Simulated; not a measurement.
# Run report: Ge$_{2}$H, geometry relaxation (part 3 of 3)

Ge$_{2}$H (slab, 36 atoms in the cell); DFT PBE+D3(BJ), scalar-relativistic, plane waves, PAW, no spin polarisation; cutoff 420 eV, 3×3×1 k-mesh, Gaussian smearing of 0.1 eV. The structure derives from an entry of the Crystallography Open Database. The input holds or restrains some coordinates. It belongs to a series of runs on one base structure; here: clean slab, lower planes held.

Output, continued
```
--- Relaxed structure (5 steps of the walk, 5 accepted, 0 SCFs on fresh bases) ---
  F+E_penalty+E_count = -103271.56752818 eV   max|allowed force component| = 2.814e-2 eV/Å
  atoms:
    - { symbol: Ge, position: [0.49999999999999994, 0.24999999999999997, 0.3487223879] }
    - { symbol: Ge, position: [0.49999999999999994, 0.7499999999999999, 0.3487223879] }
    - { symbol: Ge, position: [0.0, 0.24999999999999997, 0.3487223879] }
    - { symbol: Ge, position: [0.0, 0.7499999999999999, 0.3487223879] }
    - { symbol: Ge, position: [0.49999999999999994, 0.49999999999999994, 0.4046557879] }
    - { symbol: Ge, position: [0.49999999999999994, 0.0, 0.4046557879] }
    - { symbol: Ge, position: [0.0, 0.49999999999999994, 0.4046557879] }
    - { symbol: Ge, position: [0.0, 0.0, 0.4046557879] }
    - { symbol: Ge, position: [0.7499999999999999, 0.49999999999999994, 0.4605891879] }
    - { symbol: Ge, position: [0.7499999999999999, 0.0, 0.4605891879] }
    - { symbol: Ge, position: [0.24999999999999997, 0.49999999999999994, 0.4605891879] }
    - { symbol: Ge, position: [0.24999999999999997, 0.0, 0.4605891879] }
    - { symbol: Ge, position: [0.7499999999999999, 0.7499999999999999, 0.5134830904976307] }
    - { symbol: Ge, position: [0.7499999999999999, 0.24999999999999997, 0.5134830904976307] }
    - { symbol: Ge, position: [0.24999999999999997, 0.7499999999999999, 0.5191326678745833] }
    - { symbol: Ge, position: [0.24999999999999997, 0.24999999999999997, 0.5191326678745833] }
    - { symbol: Ge, position: [-0.010327627665286422, 0.7499999999999999, 0.5730649659961315] }
    - { symbol: Ge, position: [-0.010327627665286422, 0.24999999999999997, 0.5730649659961315] }
    - { symbol: Ge, position: [0.5103276276652864, 0.7499999999999999, 0.5730649659961315] }
    - { symbol: Ge, position: [0.5103276276652864, 0.24999999999999997, 0.5730649659961315] }
    - { symbol: Ge, position: [0.9071269776279189, 3.584171586323093e-34, 0.6223561018579685] }
    - { symbol: Ge, position: [0.9071269776279189, 0.49999999999999994, 0.6223561018579685] }
    - { symbol: Ge, position: [0.592873022372081, -4.778895448430791e-34, 0.6223561018579685] }
    - { symbol: Ge, position: [0.592873022372081, 0.49999999999999994, 0.6223561018579685] }
    - { symbol: H, position: [0.3503496133819215, 0.24999999999999997, 0.31129366497408417] }
    - { symbol: H, position: [0.3503496133819215, 0.7499999999999999, 0.31129366497408417] }
    - { symbol: H, position: [0.847496310541533, 0.24999999999999997, 0.312539205042602] }
    - { symbol: H, position: [0.847496310541533, 0.7499999999999999, 0.312539205042602] }
    - { symbol: H, position: [0.6525036894584669, 0.24999999999999997, 0.312539205042602] }
    - { symbol: H, position: [0.6525036894584669, 0.7499999999999999, 0.312539205042602] }
    - { symbol: H, position: [0.14965038661807847, 0.24999999999999997, 0.31129366497408417] }
    - { symbol: H, position: [0.14965038661807847, 0.7499999999999999, 0.31129366497408417] }
    - { symbol: H, position: [0.9713773855875052, 6.809926014013877e-34, 0.6799048263225866] }
    - { symbol: H, position: [0.9713773855875052, 0.49999999999999994, 0.6799048263225866] }
    - { symbol: H, position: [0.5286226144124947, -4.539950676009251e-34, 0.6799048263225866] }
    - { symbol: H, position: [0.5286226144124947, 0.49999999999999994, 0.6799048263225866] }
```

Trajectory as extended XYZ (Å, eV, eV/Å), 5 frames, from step=1 to step=5
```
36
Lattice="8.0601 0.0000 0.0000 0.0000 8.0601 0.0000 0.0000 0.0000 25.4740" Properties=species:S:1:pos:R:3:forces:R:3 step=1 energy=-103270.99166
Ge    4.0301    2.0150    8.8833   -0.1385   0.0000   0.5414
Ge    4.0301    6.0451    8.8833   -0.1385   0.0000   0.5414
Ge    0.0000    2.0150    8.8833    0.1385   0.0000   0.5414
Ge    0.0000    6.0451    8.8833    0.1385   0.0000   0.5414
Ge    4.0301    4.0301   10.3082    0.1743   0.0000  -0.1292
Ge    4.0301    0.0000   10.3082    0.1743   0.0000  -0.1292
Ge    0.0000    4.0301   10.3082   -0.1743   0.0000  -0.1292
Ge    0.0000    0.0000   10.3082   -0.1743   0.0000  -0.1292
Ge    6.0451    4.0301   11.7330    0.0000   0.0000   0.0257
Ge    6.0451    0.0000   11.7330    0.0000   0.0000   0.0257
Ge    2.0150    4.0301   11.7330    0.0000   0.0000  -0.0568
Ge    2.0150    0.0000   11.7330    0.0000   0.0000  -0.0568
Ge    6.0451    6.0451   13.1579    0.0000   0.0000  -0.4266
Ge    6.0451    2.0150   13.1579    0.0000   0.0000  -0.4266
Ge    2.0150    6.0451   13.1579    0.0000   0.0000   0.2596
Ge    2.0150    2.0150   13.1579    0.0000   0.0000   0.2596
Ge    0.0000    6.0451   14.5827   -0.8824   0.0000   1.0064
Ge    0.0000    2.0150   14.5827   -0.8824   0.0000   1.0064
Ge    4.0301    6.0451   14.5827    0.8824   0.0000   1.0064
Ge    4.0301    2.0150   14.5827    0.8824   0.0000   1.0064
Ge    7.3351    0.0000   16.0076    0.1230   0.0000  -0.9140
Ge    7.3351    4.0301   16.0076    0.1230   0.0000  -0.9140
Ge    4.7551    0.0000   16.0076   -0.1230   0.0000  -0.9140
Ge    4.7551    4.0301   16.0076   -0.1230   0.0000  -0.9140
H     2.7808    2.0150    8.0000    0.0323   0.0000  -0.1998
H     2.7808    6.0451    8.0000    0.0323   0.0000  -0.1998
H     6.8109    2.0150    8.0000    0.0151   0.0000  -0.1546
H     6.8109    6.0451    8.0000    0.0151   0.0000  -0.1546
H     5.2793    2.0150    8.0000   -0.0151   0.0000  -0.1546
H     5.2793    6.0451    8.0000   -0.0151   0.0000  -0.1546
H     1.2492    2.0150    8.0000   -0.0323   0.0000  -0.1998
H     1.2492    6.0451    8.0000   -0.0323   0.0000  -0.1998
H     7.8655    0.0000   17.4740    0.0277   0.0000  -0.0512
H     7.8655    4.0301   17.4740    0.0277   0.0000  -0.0512
H     4.2247    0.0000   17.4740   -0.0277   0.0000  -0.0512
H     4.2247    4.0301   17.4740   -0.0277   0.0000  -0.0512
36
Lattice="8.0601 0.0000 0.0000 0.0000 8.0601 0.0000 0.0000 0.0000 25.4740" Properties=species:S:1:pos:R:3:forces:R:3 step=2 energy=-103271.48500
Ge    4.0301    2.0150    8.8833   -0.1320   0.0000   0.2268
Ge    4.0301    6.0451    8.8833   -0.1320   0.0000   0.2268
Ge    0.0000    2.0150    8.8833    0.1320   0.0000   0.2268
Ge    0.0000    6.0451    8.8833    0.1320   0.0000   0.2268
Ge    4.0301    4.0301   10.3082    0.1067   0.0000  -0.1711
Ge    4.0301    0.0000   10.3082    0.1067   0.0000  -0.1711
Ge    0.0000    4.0301   10.3082   -0.1067   0.0000  -0.1711
Ge    0.0000    0.0000   10.3082   -0.1067   0.0000  -0.1711
Ge    6.0451    4.0301   11.7330    0.0000   0.0000  -0.4087
Ge    6.0451    0.0000   11.7330    0.0000   0.0000  -0.4087
Ge    2.0150    4.0301   11.7330    0.0000   0.0000   0.5620
Ge    2.0150    0.0000   11.7330    0.0000   0.0000   0.5620
Ge    6.0451    6.0451   13.0901    0.0000   0.0000  -0.1364
Ge    6.0451    2.0150   13.0901    0.0000   0.0000  -0.1364
Ge    2.0150    6.0451   13.2546    0.0000   0.0000  -0.1228
Ge    2.0150    2.0150   13.2546    0.0000   0.0000  -0.1228
Ge   -0.0992    6.0451   14.6281    0.2519   0.0000  -0.4908
Ge   -0.0992    2.0150   14.6281    0.2519   0.0000  -0.4908
Ge    4.1293    6.0451   14.6281   -0.2519   0.0000  -0.4908
Ge    4.1293    2.0150   14.6281   -0.2519   0.0000  -0.4908
Ge    7.3085    0.0000   15.8191   -0.0529   0.0000   0.5298
Ge    7.3085    4.0301   15.8191   -0.0529   0.0000   0.5298
Ge    4.7817    0.0000   15.8191    0.0529   0.0000   0.5298
Ge    4.7817    4.0301   15.8191    0.0529   0.0000   0.5298
H     2.8265    2.0150    7.9275   -0.0240   0.0000   0.0096
H     2.8265    6.0451    7.9275   -0.0240   0.0000   0.0096
H     6.8394    2.0150    7.9530   -0.0445   0.0000   0.0038
H     6.8394    6.0451    7.9530   -0.0445   0.0000   0.0038
H     5.2508    2.0150    7.9530    0.0445   0.0000   0.0038
H     5.2508    6.0451    7.9530    0.0445   0.0000   0.0038
H     1.2035    2.0150    7.9275    0.0240   0.0000   0.0096
H     1.2035    6.0451    7.9275    0.0240   0.0000   0.0096
H     7.8568    0.0000   17.2809   -0.0807   0.0000  -0.0539
H     7.8568    4.0301   17.2809   -0.0807   0.0000  -0.0539
H     4.2334    0.0000   17.2809    0.0807   0.0000  -0.0539
H     4.2334    4.0301   17.2809    0.0807   0.0000  -0.0539
36
Lattice="8.0601 0.0000 0.0000 0.0000 8.0601 0.0000 0.0000 0.0000 25.4740" Properties=species:S:1:pos:R:3:forces:R:3 step=3 energy=-103271.50907
Ge    4.0301    2.0150    8.8833   -0.0072   0.0000   0.1108
Ge    4.0301    6.0451    8.8833   -0.0072   0.0000   0.1108
Ge    0.0000    2.0150    8.8833    0.0072   0.0000   0.1108
Ge    0.0000    6.0451    8.8833    0.0072   0.0000   0.1108
Ge    4.0301    4.0301   10.3082    0.0902   0.0000  -0.1802
Ge    4.0301    0.0000   10.3082    0.0902   0.0000  -0.1802
Ge    0.0000    4.0301   10.3082   -0.0902   0.0000  -0.1802
Ge    0.0000    0.0000   10.3082   -0.0902   0.0000  -0.1802
Ge    6.0451    4.0301   11.7330    0.0000   0.0000  -0.5110
Ge    6.0451    0.0000   11.7330    0.0000   0.0000  -0.5110
Ge    2.0150    4.0301   11.7330    0.0000   0.0000   0.4267
Ge    2.0150    0.0000   11.7330    0.0000   0.0000   0.4267
Ge    6.0451    6.0451   13.0763    0.0000   0.0000   0.0315
Ge    6.0451    2.0150   13.0763    0.0000   0.0000   0.0315
Ge    2.0150    6.0451   13.2311    0.0000   0.0000  -0.0144
Ge    2.0150    2.0150   13.2311    0.0000   0.0000  -0.0144
Ge   -0.0904    6.0451   14.6024    0.1032   0.0000  -0.0867
Ge   -0.0904    2.0150   14.6024    0.1032   0.0000  -0.0867
Ge    4.1204    6.0451   14.6024   -0.1032   0.0000  -0.0867
Ge    4.1204    2.0150   14.6024   -0.1032   0.0000  -0.0867
Ge    7.3172    0.0000   15.8483   -0.3542   0.0000  -0.4110
Ge    7.3172    4.0301   15.8483   -0.3542   0.0000  -0.4110
Ge    4.7730    0.0000   15.8483    0.3542   0.0000  -0.4110
Ge    4.7730    4.0301   15.8483    0.3542   0.0000  -0.4110
H     2.8255    2.0150    7.9242    0.0197   0.0000   0.0207
H     2.8255    6.0451    7.9242    0.0197   0.0000   0.0207
H     6.8146    2.0150    7.9614    0.1622   0.0000   0.1045
H     6.8146    6.0451    7.9614    0.1622   0.0000   0.1045
H     5.2756    2.0150    7.9614   -0.1622   0.0000   0.1045
H     5.2756    6.0451    7.9614   -0.1622   0.0000   0.1045
H     1.2046    2.0150    7.9242   -0.0197   0.0000   0.0207
H     1.2046    6.0451    7.9242   -0.0197   0.0000   0.0207
H     7.7495    0.0000   17.3069    0.2277   0.0000   0.4754
H     7.7495    4.0301   17.3069    0.2277   0.0000   0.4754
H     4.3407    0.0000   17.3069   -0.2277   0.0000   0.4754
H     4.3407    4.0301   17.3069   -0.2277   0.0000   0.4754
36
Lattice="8.0601 0.0000 0.0000 0.0000 8.0601 0.0000 0.0000 0.0000 25.4740" Properties=species:S:1:pos:R:3:forces:R:3 step=4 energy=-103271.56751
Ge    4.0301    2.0150    8.8833   -0.1275   0.0000   0.2312
Ge    4.0301    6.0451    8.8833   -0.1275   0.0000   0.2312
Ge    0.0000    2.0150    8.8833    0.1275   0.0000   0.2312
Ge    0.0000    6.0451    8.8833    0.1275   0.0000   0.2312
Ge    4.0301    4.0301   10.3082    0.1049   0.0000  -0.1798
Ge    4.0301    0.0000   10.3082    0.1049   0.0000  -0.1798
Ge    0.0000    4.0301   10.3082   -0.1049   0.0000  -0.1798
Ge    0.0000    0.0000   10.3082   -0.1049   0.0000  -0.1798
Ge    6.0451    4.0301   11.7330    0.0000   0.0000  -0.4834
Ge    6.0451    0.0000   11.7330    0.0000   0.0000  -0.4834
Ge    2.0150    4.0301   11.7330    0.0000   0.0000   0.3816
Ge    2.0150    0.0000   11.7330    0.0000   0.0000   0.3816
Ge    6.0451    6.0451   13.0805    0.0000   0.0000  -0.0164
Ge    6.0451    2.0150   13.0805    0.0000   0.0000  -0.0164
Ge    2.0150    6.0451   13.2244    0.0000   0.0000   0.0087
Ge    2.0150    2.0150   13.2244    0.0000   0.0000   0.0087
Ge   -0.0832    6.0451   14.5982   -0.0057   0.0000  -0.0282
Ge   -0.0832    2.0150   14.5982   -0.0057   0.0000  -0.0282
Ge    4.1133    6.0451   14.5982    0.0057   0.0000  -0.0282
Ge    4.1133    2.0150   14.5982    0.0057   0.0000  -0.0282
Ge    7.3116    0.0000   15.8539   -0.0262   0.0000   0.0266
Ge    7.3116    4.0301   15.8539   -0.0262   0.0000   0.0266
Ge    4.7786    0.0000   15.8539    0.0262   0.0000   0.0266
Ge    4.7786    4.0301   15.8539    0.0262   0.0000   0.0266
H     2.8239    2.0150    7.9299   -0.0033   0.0000   0.0022
H     2.8239    6.0451    7.9299   -0.0033   0.0000   0.0022
H     6.8309    2.0150    7.9616   -0.0058   0.0000   0.0028
H     6.8309    6.0451    7.9616   -0.0058   0.0000   0.0028
H     5.2593    2.0150    7.9616    0.0058   0.0000   0.0028
H     5.2593    6.0451    7.9616    0.0058   0.0000   0.0028
H     1.2062    2.0150    7.9299    0.0033   0.0000   0.0022
H     1.2062    6.0451    7.9299    0.0033   0.0000   0.0022
H     7.8294    0.0000   17.3199    0.0043   0.0000  -0.0001
H     7.8294    4.0301   17.3199    0.0043   0.0000  -0.0001
H     4.2608    0.0000   17.3199   -0.0043   0.0000  -0.0001
H     4.2608    4.0301   17.3199   -0.0043   0.0000  -0.0001
36
Lattice="8.0601 0.0000 0.0000 0.0000 8.0601 0.0000 0.0000 0.0000 25.4740" Properties=species:S:1:pos:R:3:forces:R:3 step=5 energy=-103271.56753
Ge    4.0301    2.0150    8.8833   -0.1275   0.0000   0.2313
Ge    4.0301    6.0451    8.8833   -0.1275   0.0000   0.2313
Ge    0.0000    2.0150    8.8833    0.1275   0.0000   0.2313
Ge    0.0000    6.0451    8.8833    0.1275   0.0000   0.2313
Ge    4.0301    4.0301   10.3082    0.1050   0.0000  -0.1799
Ge    4.0301    0.0000   10.3082    0.1050   0.0000  -0.1799
Ge    0.0000    4.0301   10.3082   -0.1050   0.0000  -0.1799
Ge    0.0000    0.0000   10.3082   -0.1050   0.0000  -0.1799
Ge    6.0451    4.0301   11.7330    0.0000   0.0000  -0.4834
Ge    6.0451    0.0000   11.7330    0.0000   0.0000  -0.4834
Ge    2.0150    4.0301   11.7330    0.0000   0.0000   0.3816
Ge    2.0150    0.0000   11.7330    0.0000   0.0000   0.3816
Ge    6.0451    6.0451   13.0805    0.0000   0.0000  -0.0165
Ge    6.0451    2.0150   13.0805    0.0000   0.0000  -0.0165
Ge    2.0150    6.0451   13.2244    0.0000   0.0000   0.0085
Ge    2.0150    2.0150   13.2244    0.0000   0.0000   0.0085
Ge   -0.0832    6.0451   14.5982   -0.0057   0.0000  -0.0281
Ge   -0.0832    2.0150   14.5982   -0.0057   0.0000  -0.0281
Ge    4.1133    6.0451   14.5982    0.0057   0.0000  -0.0281
Ge    4.1133    2.0150   14.5982    0.0057   0.0000  -0.0281
Ge    7.3116    0.0000   15.8539   -0.0264   0.0000   0.0265
Ge    7.3116    4.0301   15.8539   -0.0264   0.0000   0.0265
Ge    4.7786    0.0000   15.8539    0.0264   0.0000   0.0265
Ge    4.7786    4.0301   15.8539    0.0264   0.0000   0.0265
H     2.8239    2.0150    7.9299   -0.0031   0.0000   0.0020
H     2.8239    6.0451    7.9299   -0.0031   0.0000   0.0020
H     6.8309    2.0150    7.9616   -0.0053   0.0000   0.0027
H     6.8309    6.0451    7.9616   -0.0053   0.0000   0.0027
H     5.2593    2.0150    7.9616    0.0053   0.0000   0.0027
H     5.2593    6.0451    7.9616    0.0053   0.0000   0.0027
H     1.2062    2.0150    7.9299    0.0031   0.0000   0.0020
H     1.2062    6.0451    7.9299    0.0031   0.0000   0.0020
H     7.8294    0.0000   17.3199    0.0049   0.0000   0.0004
H     7.8294    4.0301   17.3199    0.0049   0.0000   0.0004
H     4.2608    0.0000   17.3199   -0.0049   0.0000   0.0004
H     4.2608    4.0301   17.3199   -0.0049   0.0000   0.0004
```

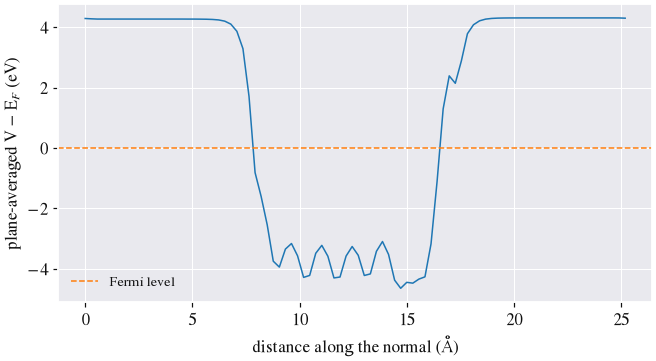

*Plane average of the electrostatic potential energy of an electron across the cell, from the Fermi level.*

The vacuum level lies 4.31 eV above the Fermi level on the upper side and 4.27 eV on the lower.

Key numbers

- outcome: converged under the restraints of the input
- electrons treated: 348
- free energy: −103271.5675 eV
- vacuum level above the Fermi level, top face: 4.31 eV
- vacuum level above the Fermi level, bottom face: 4.27 eV
- Fermi energy: 0.025 eV
- gap on the k-point mesh: 0.93 eV
- final volume: 1654.94 Å³
- vacuum level above the Fermi level (upper face): 4.31 eV
- largest force (length of the vector) at the end, held atoms and coordinates included: 0.483 eV/Å
- hardware: 8 threads of Arm Neoverse N1, 24 GiB of memory available, shared host
- wall time: 3.4 min (CPU time 26 min)
- peak memory: 5.3 GiB
